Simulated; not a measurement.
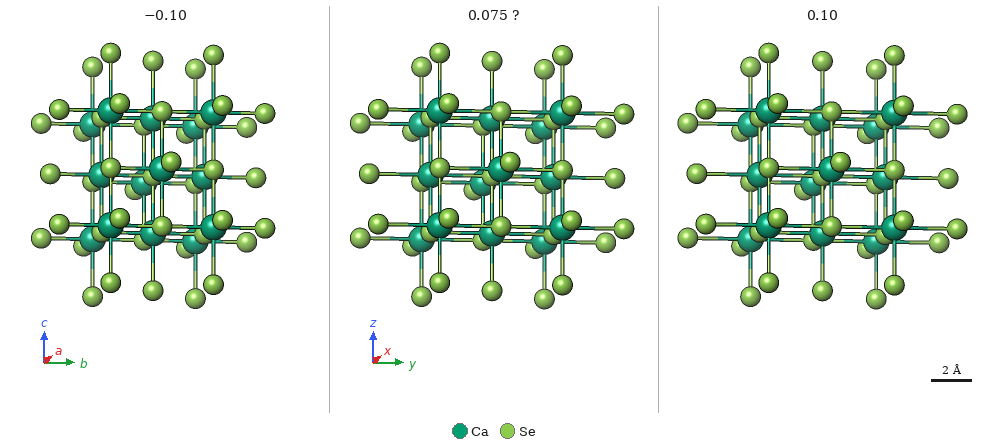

A crystal of CaSe (Fm-3m): the cell is strained along y alone, with the atoms kept at their fractional coordinates. x, y and z are the Cartesian axes of the input. A ball-and-stick model of the conventional cell (4 times the calculation's cell), seen along the a axis, with a slight tilt. Lengths and directions refer to the drawn axes.

Theory: DFT PBE, scalar-relativistic, plane waves, PAW. Set-up: plane-wave cutoff 420 eV; k-point mesh 8 × 8 × 8; occupations gaussian; smearing width 0.05 eV; no spin polarisation. Energies (free energies at the smearing named) are counted from the cell as listed in its source, which wasn't relaxed.

```json
{"strain": "−0.1000", "energy change (meV/atom)": "163.3"}
{"strain": "−0.0750", "energy change (meV/atom)": "86.8"}
{"strain": "−0.0500", "energy change (meV/atom)": "38.4"}
{"strain": "−0.0250", "energy change (meV/atom)": "11.2"}
{"strain": "0.0000", "energy change (meV/atom)": "0.0"}
{"strain": "0.0250", "energy change (meV/atom)": "0.6"}
{"strain": "0.0500", "energy change (meV/atom)": "9.7"}
{"strain": "0.0750", "energy change (meV/atom)": "?"}
{"strain": "0.0875", "energy change (meV/atom)": "34.4"}
{"strain": "0.1000", "energy change (meV/atom)": "44.6"}
```

> One row is withheld. What is its energy?

A straight line between the two neighbours gives 26.2 meV/atom. A cubic through the four nearest rows (0.0250, 0.0500, 0.0875, 0.1000) gives, with Lagrange weights, (−0.0667)(0.6) + (0.3333)(9.7) + (1.0667)(34.4) + (−0.3333)(44.6) = 25.0 meV/atom. The calculation gives 25.0 meV/atom, so the cubic is right to the digits shown and the straight line 1.2 meV/atom too high, as the curve bends upwards here.

The whole profile:

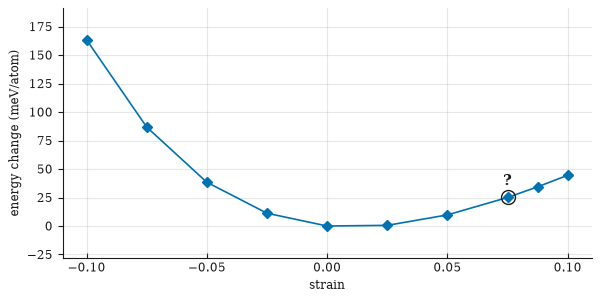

Run times: 10 of the runs behind this (PBE single point; inputs of 2 atoms) took 2.6 to 5.5 s of wall time each (median 4.6 s), on one thread (processor not recorded). The program was a development build.
